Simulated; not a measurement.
Ti: single-point calculation

Ti (slab, 5 atoms in the cell), computed with DFT r2SCAN, scalar-relativistic, plane waves, PAW, no spin polarisation.

The structure derives from an entry of the Crystallography Open Database. It belongs to a series of runs on one base structure; here: (1 1 1) slab cut from the bulk. Figures and captions count atoms from 1; the log counts them from 0 in places.

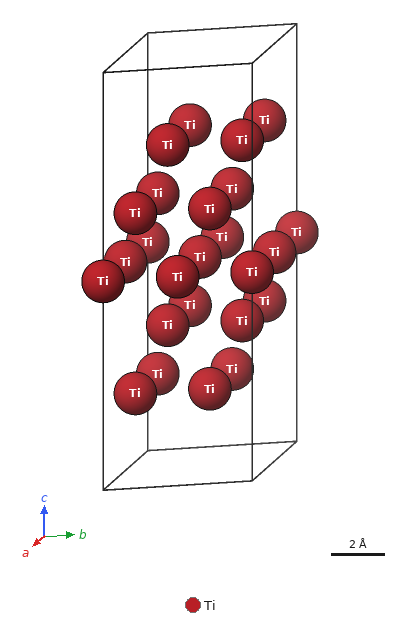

*The input geometry (spheres-only view of the 2 × 2 repeat of the cell, with the vacuum cut short, seen slightly off an axis).*

Results in brief:

| quantity | value |
| --- | --- |
| outcome | converged |
| electrons treated | 60 |
| free energy | −12519.5699 eV |
| work function, top face | 4.66 eV |
| work function, bottom face | 4.66 eV |
| Fermi energy | 4.201 eV |
| gap on the k-point mesh | none (metallic) |
| work function (upper face) | 4.66 eV |
| largest force (length of the vector) | 0.533 eV/Å |
| hardware | 1 thread of Intel Xeon (Granite Rapids), 32 GiB of memory available, shared host |
| wall time | 15 s |
| peak memory | 0.86 GiB |

Notes:

Warnings of the run: the exchange-correlation potential is rough where the density is thin.

The input:
```yaml
crystal:
  lattice:
    - [2.9064232872, 0.0, 0.0]
    - [-1.4532116436, 2.5170364009, 0.0]
    - [0.0, 0.0, 24.492338707]
  atoms:
    - { symbol: Ti, position: [0.6666666667, 0.3333333333, 0.3062182052] }
    - { symbol: Ti, position: [0.3333333333, 0.6666666667, 0.4031091026] }
    - { symbol: Ti, position: [0.0, 0.0, 0.5] }
    - { symbol: Ti, position: [0.6666666667, 0.3333333333, 0.5968908974] }
    - { symbol: Ti, position: [0.3333333333, 0.6666666667, 0.6937817948] }
basis:
  ecutwfc: 500
kpoints:
  mp_grid: { grid: [12, 12, 1] }
hamiltonian:
  xc: r2scan
scf:
  occupations: { method: gaussian, width: 0.1 }
output:
  forces: true
  stress: true
  eigenvalues: true
  write_density: true
  write_potential: true
  elf: true
  volumetric_format: npy
efield:
  axis: 3
  dipole_correction: true
  ramp_width: 0.04
```

Command:
```bash
dft run input.yaml --threads 1 --pin off --max-ram 2560MiB --backend cpu --events-out ev --progress --plain --runs-dir out
```

What the program printed:
```
Engine: dft, x86_64-unknown-linux-gnu
Pseudopotentials: kind: paw
Pseudopotential: Ti, paw, valence charge 12, recommended cutoff 500 eV (meta_gga), Ti.paw
Functional definition: r2SCAN
  parameter k0 = 0.174
  parameter k1 = 0.065
  parameter a1 = 4.9479
  exchange = r2scan_x(k0 = k0, k1 = k1, a1 = a1)
  correlation = r2scan_c
Crystal: 5 atoms, lattice volume = 179.175 Å³
Basis set: ecut = 500 eV, 4529 PW (Γ), exchange–correlation on 96×96×720 points (64 copies of the dense FFT grid, shifted against one another)
Bands: 36, of which v1, the nominal top of the filled ones, is band 30 counted from 1 (29 counted from 0)
Symmetry: 6 space group operations
k-points: 19 of 144 (time reversal used)
Non-local potential: Ti, projectors of the file, l = 0: 3, l = 1: 2, l = 2: 3, l = 3: 1
PAW form: soft (Blöchl's): semilocal exchange-correlation on the pseudo side does not see the compensation charge
PAW frozen core: Ti, regenerated for the run's functional (the file was generated under x = pbe(κ = 0.804, μ = 0.2195149727645171), c = pbe(β = 0.06672455060314922))
PAW one-centre angular grid: Ti, 590 points (default); XC on 160 Gauss nodes
Initial density: superposition of atomic densities (neutral atoms: chi_scale 0, normalization atom), corrected by the library's trained network
Initial wavefunctions: pseudopotential atomic-orbital guess
Functional: x = r2scan, c = r2scan; τ floored in thin density (d = 2e-4 eV/Å³)
SCF iter   1: F=—  HF=-12519.564881 eV  |F-HF|=—  |Δ(HF+E_count)|=         —  Δρ=1.70e-2  dr2=4.60e0  dr2_τ=5.79e-2  ethr=1.77e-3  p=0.000 e·Å  D=1.35e-13 V/Å  ΔV_dip=-0.00 eV  dr2_dipole=6.95e-6  V_vac-E_F(+/−)=4.12/4.12 eV  ⟨swp⟩=8.1  Hψ=3171  notcnv=0
efield: sawtooth ramp at fractional position 0.9800 (placed from the atoms, in the widest stretch of the axis that holds none; the zero of the levels goes with the place), width 0.0400; the density the first Hamiltonian is built on has a dipole p = 0.000 e·Å; the dipole correction subtracts the counter field D = 1.35e-13 V/Å, which shifts the + side's vacuum level by -0.00 eV against the − side's; the planar-averaged density in the ramp window peaks in size at 1.2e-4 e/Å³
preconditioner: auto → LDOS  [metal: Δε(μ)=0.025 eV  Ē_g=2.328 eV  σ=0.100 eV  W_gap=0.14  n_scr=16 (ndim 8)  ℏωp=12.4 eV  f_vac=0.451  D(μ)=8.72/eV (n_scr^D=100)  β→1.0]
SCF iter   2: F=—  HF=-12519.583602 eV  |F-HF|=—  |Δ(HF+E_count)|=   1.87e-2  Δρ=1.03e-2  dr2=3.30e-1  dr2_τ=2.72e-2  ethr=1.77e-3  p=0.000 e·Å  D=2.04e-5 V/Å  ΔV_dip=-0.00 eV  dr2_dipole=1.06e-5  V_vac-E_F(+/−)=4.48/4.48 eV  ⟨swp⟩=3.4  Hψ=1560  notcnv=0  defer=8
SCF iter   3: F=—  HF=-12519.572855 eV  |F-HF|=—  |Δ(HF+E_count)|=   1.07e-2  Δρ=2.92e-3  dr2=4.16e-2  dr2_τ=9.11e-4  ethr=5.50e-4  p=0.000 e·Å  D=6.87e-6 V/Å  ΔV_dip=-0.00 eV  dr2_dipole=2.37e-7  V_vac-E_F(+/−)=4.45/4.45 eV  ⟨swp⟩=3.5  Hψ=1507  notcnv=0  defer=8
SCF iter   4: F=—  HF=-12519.569451 eV  |F-HF|=—  |Δ(HF+E_count)|=   3.40e-3  Δρ=6.62e-4  dr2=3.74e-3  dr2_τ=1.72e-5  ethr=6.93e-5  p=0.000 e·Å  D=1.14e-5 V/Å  ΔV_dip=-0.00 eV  dr2_dipole=4.37e-8  V_vac-E_F(+/−)=4.55/4.55 eV  ⟨swp⟩=2.1  Hψ=845  notcnv=0  defer=8
SCF iter   5: F=—  HF=-12519.569882 eV  |F-HF|=—  |Δ(HF+E_count)|=   4.30e-4  Δρ=2.53e-4  dr2=3.41e-4  dr2_τ=6.82e-6  ethr=6.23e-6  p=0.000 e·Å  D=1.91e-5 V/Å  ΔV_dip=-0.00 eV  dr2_dipole=2.45e-7  V_vac-E_F(+/−)=4.61/4.61 eV  ⟨swp⟩=2.3  Hψ=878  notcnv=0  defer=8
SCF iter   6: F=—  HF=-12519.569916 eV  |F-HF|=—  |Δ(HF+E_count)|=   3.41e-5  Δρ=1.52e-4  dr2=1.08e-4  dr2_τ=4.86e-6  ethr=5.69e-7  p=0.000 e·Å  D=1.12e-5 V/Å  ΔV_dip=-0.00 eV  dr2_dipole=4.72e-12  V_vac-E_F(+/−)=4.64/4.64 eV  ⟨swp⟩=2.4  Hψ=886  notcnv=0  defer=8
SCF iter   7: F=—  HF=-12519.569939 eV  |F-HF|=—  |Δ(HF+E_count)|=   2.29e-5  Δρ=6.08e-5  dr2=3.05e-5  dr2_τ=5.65e-7  ethr=1.80e-7  p=0.000 e·Å  D=5.32e-6 V/Å  ΔV_dip=-0.00 eV  dr2_dipole=9.54e-9  V_vac-E_F(+/−)=4.65/4.65 eV  ⟨swp⟩=2.1  Hψ=864  notcnv=0  defer=8
SCF iter   8: F=—  HF=-12519.569866 eV  |F-HF|=—  |Δ(HF+E_count)|=   7.28e-5  Δρ=1.61e-5  dr2=2.06e-6  dr2_τ=3.27e-8  ethr=5.08e-8  p=0.000 e·Å  D=3.20e-6 V/Å  ΔV_dip=-0.00 eV  dr2_dipole=8.15e-10  V_vac-E_F(+/−)=4.66/4.66 eV  ⟨swp⟩=1.9  Hψ=791  notcnv=0  defer=8
SCF iter   9: F=—  HF=-12519.569866 eV  |F-HF|=—  |Δ(HF+E_count)|=   5.74e-7  Δρ=9.67e-6  dr2=3.25e-7  dr2_τ=9.39e-9  ethr=3.43e-9  p=0.000 e·Å  D=8.90e-7 V/Å  ΔV_dip=-0.00 eV  dr2_dipole=3.03e-11  V_vac-E_F(+/−)=4.66/4.66 eV  ⟨swp⟩=2.1  Hψ=872  notcnv=0  defer=8
SCF iter  10: F=-12519.569866 eV  HF=-12519.569866 eV  |F-HF|=3.13e-9  |Δ(HF+E_count)|=   1.29e-8  Δρ=2.47e-6  dr2=1.80e-8  dr2_τ=6.05e-10  ethr=1.67e-10  p=0.000 e·Å  D=4.52e-7 V/Å  ΔV_dip=-0.00 eV  dr2_dipole=5.22e-11  V_vac-E_F(+/−)=4.66/4.66 eV  ⟨swp⟩=15.3  Hψ=5195  notcnv=0
SCF 1 converged in 10 iterations: F = -12519.569866 eV  dr2 = 1.80e-8
  greatest PAW one-centre occupation: 1.000 electrons in one spin orbital (limit 2), on the Ti atom at site 4 (counted from 0), in its partial waves of l = 1
```

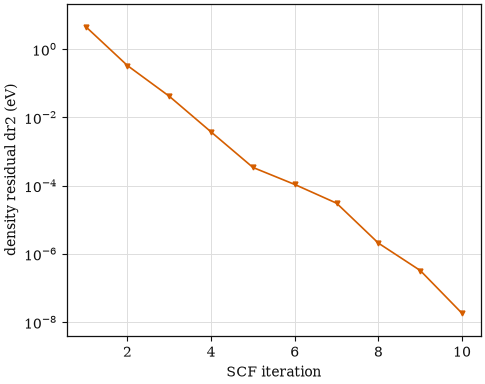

*Convergence of the self-consistent field: density residual dr2 against the SCF iteration.*

The residual falls at every step.

```
WARN: The output density's exchange-correlation potential varies sharply where the density is thin. Do not read a vacuum level from v_tot or v_xc, or from such a field of the output density. On a cell that repeats whose density bears no net charge and no dipole along the vacuum's axis use v_es (v_loc + v_h of the components); under efield.dipole_correction with no amplitude use v_es + v_field, which holds any external_charges[].barrier, or the levels of the report's work_function block, which leave it out; under a non-zero efield.amplitude the vacuum is tilted and has no level; on a cell that repeats and bears such a dipole with no correction it is tilted too, and efield.dipole_correction with no amplitude gives each side of its ramp a level where efield: is served; in a cell that repeats whose density bears a net charge (total_charge, or a fill off its count) it is curved and has none; of a slab under crystal.periodic whose density bears no net charge use v_es, which has a level on each side, short of where the two are joined; of another it falls or rises all the way out and has none; of a slab beside external_charges read slab_vacuum_level instead, which it has where they leave it neutral. The grid or the basis barely resolves most such structure, and the values can differ between equally converged runs; as a rule a tighter scf.convergence.dr2_threshold does not remove it. Where the density itself ripples (under the LDA too) a higher basis.ecutwfc lessens it. The files hold the spikes' plane waves up to the density's cutoff. Files: v_tot_of_output_density and the like, and their columns of v_z.tsv (output.write_potential); v_xc_of_output_density and the like, and their columns of v_comp_z.tsv (output.write_potential_components). Measured: with its Gaussian average of σ = 0.25 Å subtracted twice, the exchange-correlation potential is over 0.1 eV at 2785 of the grid points where the equally averaged density (valence and model cores) is under 1e-3 e/Å³, and 1.34 eV at the most among them, at an averaged density of 1.4e-7 e/Å³. The input density's (outcome.potential() and, of a run that writes arrays, v_tot and v_xc) is over 0.1 eV, so measured, at 596 points of its own thin density, 0.514 eV at the most. See output.write_potential in the manual, Limitations
SCF converged after 10 iterations
Free energy (F): -12519.569866 eV
Harris-Foulkes:  -12519.569866 eV  (|F-HF|=3.13e-9)
Internal energy: -12519.522673 eV  (E = F + TS)
E sigma→0 (E₀):  -12519.546269 eV
Entropy (-TS):   -0.047194 eV (-9.439 meV/atom)
Fermi energy:    4.201321 eV
Dipole field:    D = 0.000011 V/Å  (p = 0.000011 e·Å, saw-weighted, corrected)
Work function:   Φ+ = 4.6592 eV   Φ− = 4.6595 eV
Levels:          The Fermi level and band energies are counted from a zero that moves with the ramp; work functions are not
--- Per-component energies (eV) ---
  E_band       = -1397.849513
  E_kinetic    = 1358.509731
  E_local      = -53628.832353  (includes V_loc(G=0)·N_el)
  E_nonlocal   = 38.790332
  E_hartree    = 26174.353261
  E_xc         = -460.979533
  E_vxc        = -659.573518  (∫ρ·V_xc dr)
  E_paw        = -5284.119950  (= ΣΔE_a)
  E_vpaw       = -901.417918  (= ΣTr[D̂ρ^β])
  E_aug_tail   = 0.000454  (compensation charges beyond the density's cutoff)
  E_vtau       = 45.948244  (kinetic-family band-sum trace: ∫τ·v_τ [+ j·A + Jᵃ·Aᵃ] dr)
  E_efield     = 0.000000  (sawtooth field / dipole correction)
  E_vefield    = 0.000000  (∫n·V_field dr)
  E_ewald      = 19284.022670
  E_core_change = -1.267286  (= ΣΔE_core)
  E_smearing   = -0.047194  (= −TS)
  E_closure    = -0.000000  (closes the sum)
  Σ components = -12519.569866   (vs F -12519.569866, Δ=0.00e0)
--- Forces (eV/Å), atoms counted from 1 ---
  atom   1  Ti     0.00000000     0.00000000     0.49308095
  atom   2  Ti     0.00000000    -0.00000000    -0.53280662
  atom   3  Ti     0.00000000     0.00000000     0.00000162
  atom   4  Ti     0.00000000     0.00000000     0.53280467
  atom   5  Ti     0.00000000     0.00000000    -0.49308463
  max |Σ_I F_I| component: 4.00e-6 eV/Å
--- Stress (GPa, compression-positive) ---
       -1.629524       0.000000       0.000000
        0.000000      -1.629524       0.000000
        0.000000       0.000000      -1.923878
  P = ⅓ Tr σ = -1.7276 GPa (-17.276 kbar)
--- Band table (eV; the first three rows and the last of 19) ---
  k-point 0: bands = ["-55.0932", "-55.0931", "-54.8362", "-54.8128", "-54.7263", "-30.4231", "-30.3939", "-30.1560", "-29.9820", "-29.9820", "-29.9820", "-29.9820", "-29.9485", "-29.7221", "-29.7221", "-29.7221", "-29.7089", "-29.7089", "-29.6362", "-29.6362", "-2.0401", "-1.3674", "-0.3855", "0.6289", "1.3119", "4.0812", "4.1911", "4.3061", "4.5418", "4.6381", "5.0436", "5.1160", "5.1160", "5.1695", "5.1695", "5.2467"]
  k-point 1: bands = ["-55.0873", "-55.0872", "-54.8297", "-54.8073", "-54.7218", "-30.4119", "-30.3860", "-30.1536", "-30.0258", "-30.0170", "-29.9905", "-29.9904", "-29.9438", "-29.7601", "-29.7537", "-29.7317", "-29.7168", "-29.7090", "-29.6684", "-29.6428", "-1.8345", "-1.1688", "-0.1944", "0.8153", "1.4935", "4.0360", "4.1751", "4.1917", "4.3215", "4.5721", "4.9446", "5.0011", "5.1034", "5.1599", "5.2458", "5.3022"]
  k-point 2: bands = ["-55.0712", "-55.0711", "-54.8115", "-54.7925", "-54.7096", "-30.3821", "-30.3650", "-30.1627", "-30.1282", "-30.0978", "-30.0135", "-30.0135", "-29.9558", "-29.8508", "-29.8409", "-29.7574", "-29.7482", "-29.7385", "-29.7162", "-29.6611", "-1.2462", "-0.6074", "0.3338", "1.3190", "1.9802", "3.6945", "3.9011", "4.0065", "4.0910", "4.3883", "4.6071", "4.6820", "4.9095", "5.1218", "5.3025", "5.5096"]
  k-point 18: bands = ["-54.9936", "-54.9936", "-54.7209", "-54.7209", "-54.6541", "-30.3737", "-30.3737", "-30.3572", "-30.3557", "-30.2744", "-30.2744", "-30.1382", "-30.0967", "-30.0967", "-30.0677", "-30.0068", "-30.0068", "-29.8503", "-29.8503", "-29.7955", "2.9019", "2.9083", "2.9774", "2.9774", "3.0310", "3.0310", "3.0509", "3.5219", "3.5219", "4.0806", "4.0806", "4.1409", "4.2965", "4.3633", "4.5712", "4.5712"]
```

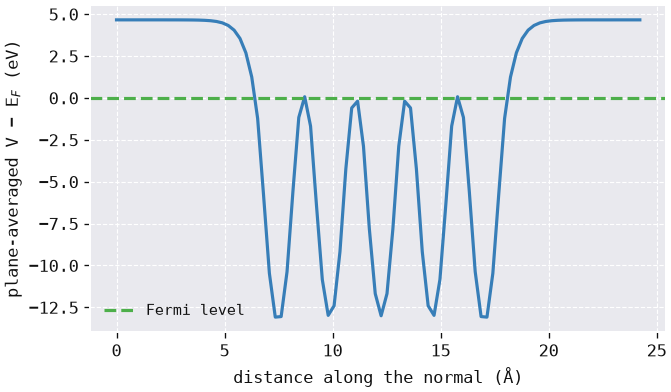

*Plane average of the electrostatic potential energy of an electron across the cell, from the Fermi level.*

The vacuum level lies 4.66 eV above the Fermi level.

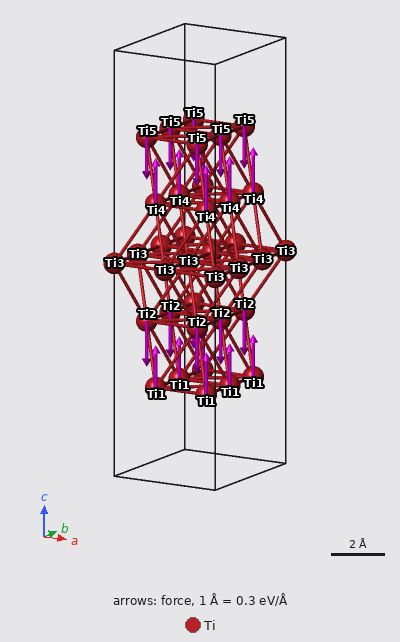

*Forces on the atoms as pink arrows (ball-and-stick view of the 2 × 3 repeat of the cell, with the vacuum cut short, seen slightly off an axis; atoms are numbered from 1 in the order of the input).*

The largest act on Ti2, Ti4 (0.53 eV/Å); Ti1, Ti5 (0.49 eV/Å). The geometry is not a stationary point of this energy.

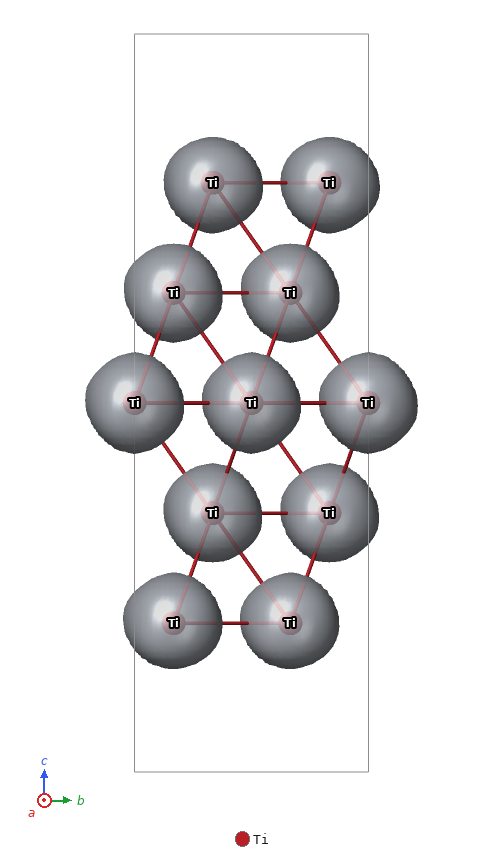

*Isosurface of the valence charge density (pseudo) at 0.3 e/Å³ (grey), seen along the a axis. Sticks mark near contacts.*

At this value the density breaks into separate islands; it holds about 80 % of the electrons treated as valence (semicore included). It is pinched off along the Ti–Ti (2.91 Å) contacts. On the grid the lowest density along these lines, outside the cores, is 0.19 e/Å³ (Ti–Ti, 2.91 Å). The fields are those of the smooth PAW valence density.

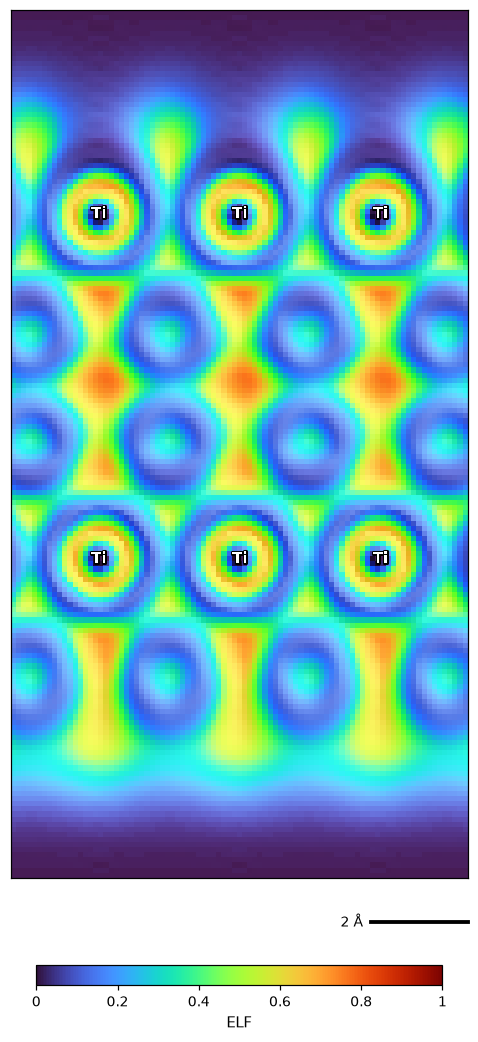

*ELF on the (010) plane of the calculation cell, a cut from vacuum to vacuum.*

The section cuts through Ti sites. Ti–Ti (2.91 Å): the ELF is about 0.25 at the midpoint (no localised pair between them). The strong features right at Ti lie inside the PAW spheres (semicore, d or f shells) and say nothing about bonding.
